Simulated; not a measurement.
System: Ir₁₂NF₃ (slab).

```
CELL_PARAMETERS angstrom
5.47394 0.00000 0.00000
-2.73697 4.74057 0.00000
0.00000 0.00000 22.97795
ATOMIC_POSITIONS crystal
Ir 0.33333 0.16667 0.34816
Ir 0.33333 0.66667 0.34816
Ir 0.83333 0.16667 0.34816
Ir 0.83333 0.66667 0.34816
Ir 0.66666 0.33333 0.44275
Ir 0.66667 0.83333 0.44278
Ir 0.16667 0.33333 0.44275
Ir 0.16667 0.83334 0.44275
Ir 0.00000 0.50000 0.53734
Ir 0.99995 0.99998 0.53736
Ir 0.50003 0.50005 0.53736
Ir 0.50002 0.99997 0.53736
F 0.76868 0.49537 0.73794
N 0.00002 0.50016 0.71096
F 0.22657 0.73151 0.73794
F 0.00482 0.27362 0.73794
```

Computed without spin polarisation.

Method: DFT PBE, scalar-relativistic, plane waves, PAW.

What will maps of the valence pseudo-density show?

N–F (1.40 Å): ρ is about 2.2 e/Å³ halfway.
Ir–Ir (2.74 Å): the density is about 0.43 e/Å³ at the midpoint.

Does the calculation make it a metal, or give it a gap?

It has no gap at the Fermi level in this calculation.

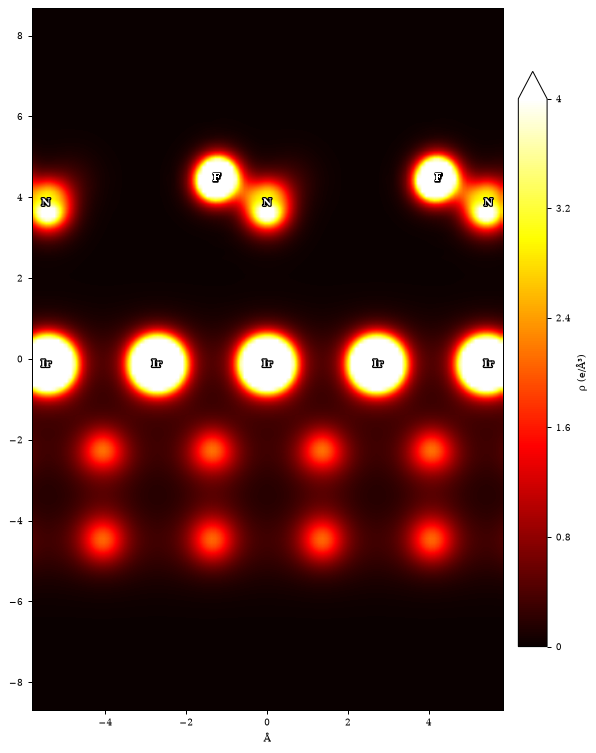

Computed valence pseudo-density on the (010) plane of the calculation cell, a cut from vacuum to vacuum. Atoms just off the plane (Ir, 0.8 Å away) can leave unmarked features too.

In a PAW calculation such maps are meaningful between the atoms, not at the nuclei.

The PBE single point behind this (16 atoms in its input) took 23 s of wall time on 4 threads of Arm Neoverse V1, with a peak memory of 1.9 GiB. Launch command: `dft run input.yaml --threads 4 --pin off --max-ram 10240MiB --backend cpu --events-out ev --progress --plain --runs-dir out`. The host was shared with other jobs. The program was a development build.
